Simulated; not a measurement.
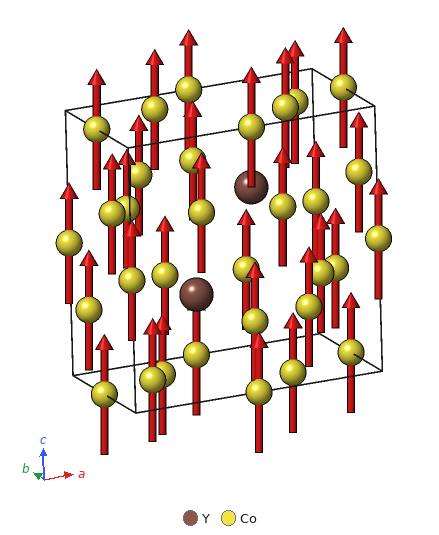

Spheres-only drawing of the structure, looking slightly off an axis. The simulation cell is drawn as a box. Arrows are the site magnetic moments above 0.25 μB; longer means larger, and red and blue are up and down (without spin-orbit coupling the axis itself is arbitrary).

This is the state reached for Y2Co17. Theory: DFT PBE, scalar-relativistic, plane waves, PAW. Numerical settings: plane waves up to 420 eV, the zone sampled with 6×6×6 points, Gaussian smearing of 0.1 eV, collinear spins.

Question: How are the moments ordered?

Answer: Parallel main moments (within this cell). Site moments: 17 Co +1.6 to +1.7 μB. The net spin moment of the whole cell is 25.5 μB, including what lies between the atoms and on sites without an arrow.

Provenance: a structure listed in the Materials Project. The geometry is the end of a relaxation with DFT PBE, scalar-relativistic, plane waves, PAW.

The PBE cell relaxation behind this (19 atoms in its input) took 19 min on 4 threads of Arm Neoverse N1, with a peak memory of 2.9 GiB. The host was shared with other jobs. The program was a development build.
